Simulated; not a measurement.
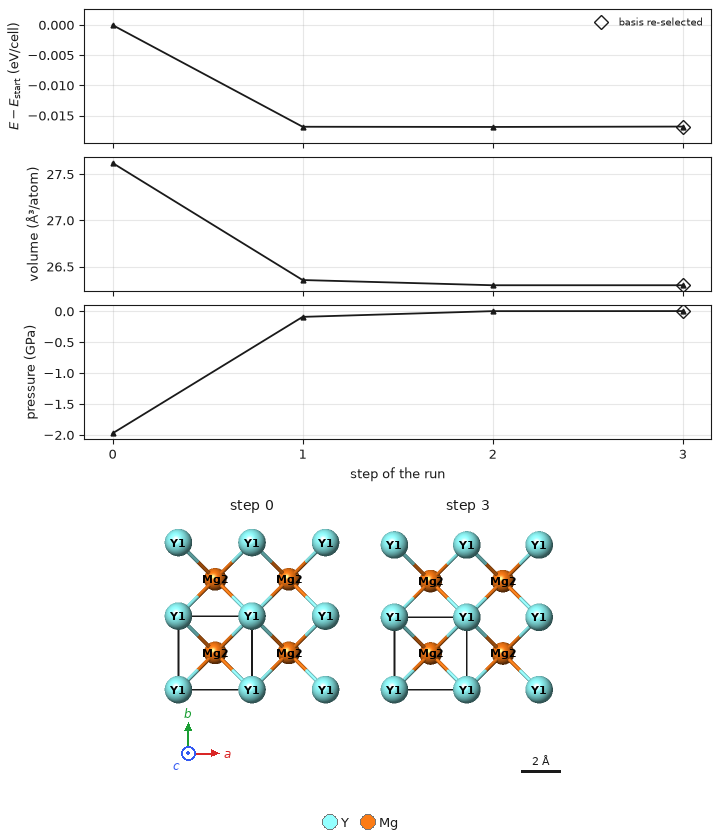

First and last geometry of a relaxation of crystalline YMg (set up in Pm-3m), with the history of the run. The picture is a ball-and-stick view of the cell of the calculation, repeated 2 × 2 × 1 with one cell outlined, seen along the c axis.

Computed with DFT PBE+D3(BJ), scalar-relativistic, plane waves, PAW.

Input
```yaml
crystal:
  lattice:
    - [3.80857658, 0.0, 0.0]
    - [0.0, 3.80857658, 0.0]
    - [0.0, 0.0, 3.80857658]
  atoms:
    - { symbol: "Y", position: [0.0, 0.0, 0.0] }
    - { symbol: Mg, position: [0.5, 0.5, 0.5] }
basis:
  ecutwfc: 420
kpoints:
  mp_grid: { grid: [14, 14, 14] }
hamiltonian:
  xc: pbe
  dispersion: d3bj
scf:
  occupations: { method: gaussian, width: 0.1 }
output:
  forces: true
  stress: true
  eigenvalues: true
relax:
  adjacent_minimum: "off"
  f_tol: 0.01
  max_steps: 80
  cell: { stress_tol: 0.05 }
```

Command:
```bash
dft run input.yaml --threads 1 --pin off --max-ram 2048MiB --backend cpu --events-out ev --progress --plain --runs-dir out
```

**Did the run converge, and what did it change?**

It converged. Over 2 accepted moves (3 points after the start) the energy falls by 16.8 meV per cell of the calculation. All forces vanish by symmetry, so only the cell relaxes. The pressure goes from −1.97 to 0.01 GPa. At 1 point the geometry stayed and the basis and grid were re-selected for the new cell (energy shift of 0.1 meV per cell of the calculation at most each time). The atoms keep their places relative to the cell (all moves are under 0.005 Å). The drawn cell changes as follows: a = b = c 3.809 → 3.747 Å (−1.6 %); the volume changes by −4.8 %. Some distances before and after: Y1–Mg2 3.298 → 3.245 Å. The space group stays Pm-3m (No. 221).

Time and hardware: the PBE+D3(BJ) cell relaxation behind this (2 atoms in its input) took 22 s of wall time on one thread of Arm Neoverse V1, with a peak memory of 0.38 GiB. The host was shared, so the time is rough. The program was a development build.
